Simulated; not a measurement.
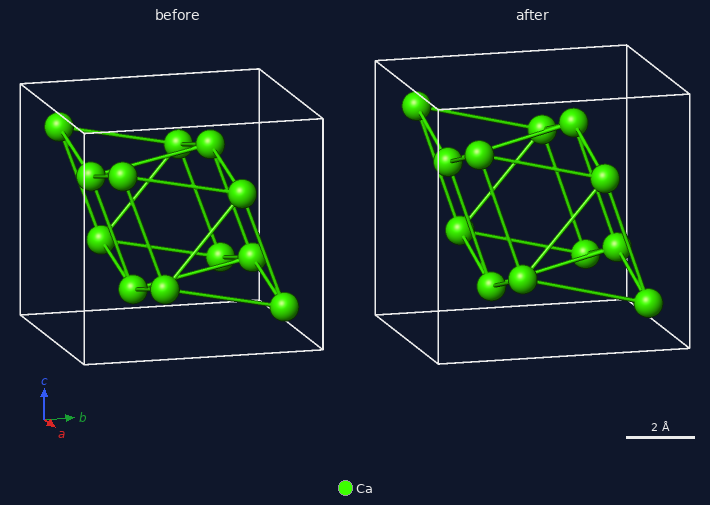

Left: a symmetric starting cell of Ca. Right: the same structure after one change, at the same scale. The picture is a ball-and-stick view of the conventional cell (2 times the calculation's cell), seen slightly off an axis. Lengths and directions refer to the drawn axes.

The calculation used DFT PBEsol, scalar-relativistic, plane waves, PAW. (plane-wave cutoff 420 eV; k-point mesh 8 × 8 × 6; occupations gaussian; smearing width 0.1 eV; no spin polarisation)

### What distinguishes the right structure from the left one?

The cell is strained by +10.0 % along c, +5.2 % along b, −1.4 % along a (volume +14.1 %) and atoms are displaced by 0.07 Å relative to the cell. No relaxation follows. The starting cell wasn't computed here and needn't be at equilibrium, so the pressure needn't be due to the change alone.

### How do the computed properties respond?

Some distances before and after: Ca–Ca 3.741 → 3.977 to 4.079 Å, Ca–Ca 3.637 → 3.849 Å. The space group stays Cmce (No. 64). The pressure is −1.8 GPa (not all of it need come from the change, since the unchanged cell can be under pressure at this level too). The principal stresses (compression positive) are 0.3 GPa along a, −2.6 GPa along c, −2.9 GPa along b. The largest forces, 0.26 eV/Å, act on 4 Ca atoms of the calculation's cell. The forces point along the displacements, not back (cosine 0.99).

Run time: the PBEsol single point behind this (4 atoms in its input) took 97 s of wall time on one thread (processor not recorded). Launch command: `dft run input.yaml --threads 1 --pin off --max-ram 1331MiB --backend cpu --events-out ev --progress --plain --runs-dir out`. The program was a development build.
